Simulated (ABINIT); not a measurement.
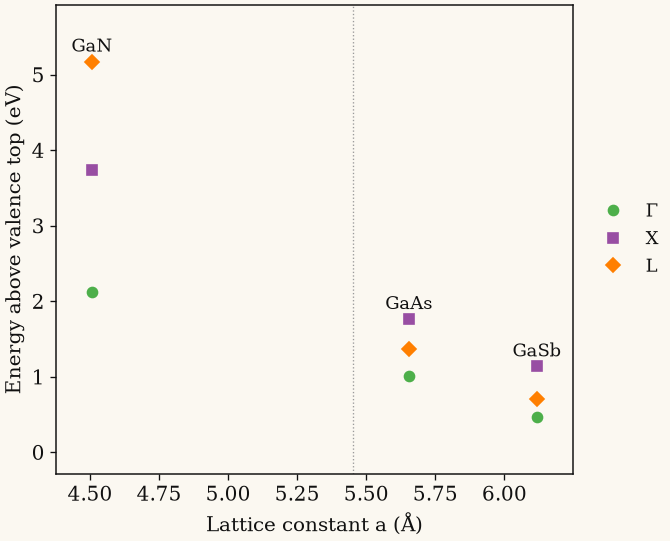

Lowest conduction level at each named k point, counted from the valence-band top at Γ, for four zincblende crystals against the lattice constant, each in its database cell. All by ABINIT with r2SCAN, without spin-orbit coupling, no moments; potentials: JTH PAW PBE v2.0.

```
compound  a (Å)    k mesh  Γ (eV)  X (eV)  L (eV)  smallest gap found (eV)
     GaN  4.507     8×8×8    2.12    3.74    5.17                     2.12
    GaAs  5.654  10×10×10    1.01    1.76    1.37                     1.01
    GaSb  6.118     6×6×6    0.47    1.14    0.70                     0.47
```

**GaP (a = 5.451 Å, dotted line) is left out. Estimate its value at Γ.**

A straight line through the other values at Γ gives 1.17 eV. The run gives 2.36 eV at Γ, 1.93 eV at X and 2.06 eV at L, so the line misses by 1.19 eV: a straight line in the lattice constant doesn't capture this level.

**With the valence top at Γ, which of these have their lowest conduction level there too?**

GaN, GaAs and GaSb (direct among these points); GaP has it at X.

The PAW data sets were made with another functional. LDA, GGA and most meta-GGA functionals understate gaps. Spin-orbit coupling is left out, which matters for Sb and As. The usual form of GaN is wurtzite. GaP: measured GaP has its conduction bottom near X; the order of its valleys hangs on the functional and the volume. The cells aren't all at rest for this functional, so they lie at different pressures. In GaP the smallest gap lies off the points plotted.

Timing: 4 timed runs behind this (r2SCAN single point; inputs of 2 atoms) needed 46 s to 1.8 min of wall time each, on one thread of Arm Neoverse V1 or Arm Neoverse V2. Launch command: `abinit run.abi > log 2>&1`. The hosts were shared, so the times are rough.
